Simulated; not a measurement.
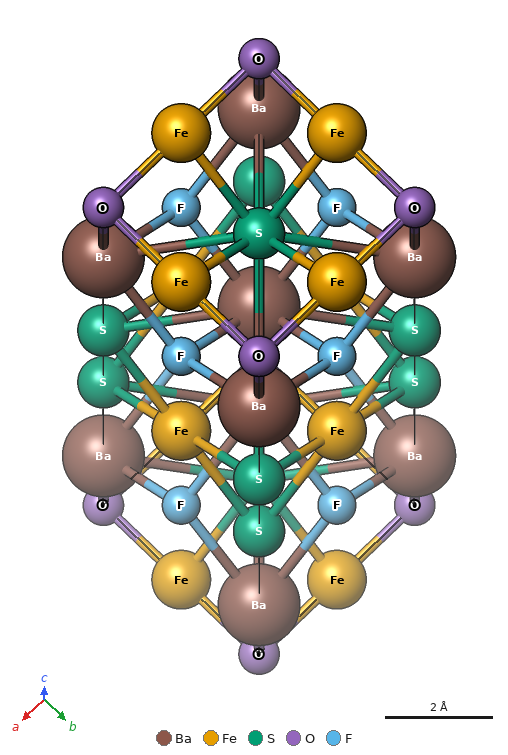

We look at a ball-and-stick model of the crystal along [111]. Lines trace the edges of the conventional unit cell.

Cell constants: a = 4.124 Å, b = 4.124 Å, c = 19.088 Å, α = 90.00°, β = 90.00°, γ = 90.00°.

The composition is Ba2Fe2S2OF2.

Q: Identify the Bravais lattice.

A: Body-centred tetragonal.

Q: What surrounds each Ba atom?

A: Four S, four F and one O (about 3.3 Å to S, 2.6 Å to F, 3.2 Å to O).

Q: To which atoms is each S bonded?

A: Each S has four Ba and four Fe (about 3.3 Å to Ba, 2.6 Å to Fe).

Q: How do the bonded atoms link up through the crystal?

A: With all bonds counted the structure is a three-dimensional framework. Leaving out the bonds to Ba, what remains is Fe2S2O layers parallel to (001).

The initial geometry was a structure as deposited in the Crystallography Open Database. Earlier steps of the study may have refined or changed the cell and positions. It went into a calculation with the program.

The run behind this (9 atoms in its input) needed 2.4 min of wall time on 4 threads of Intel Xeon 6975P-C (Granite Rapids), with a peak memory of 2.8 GiB. The host was shared, so the time is rough. The program was a development build.
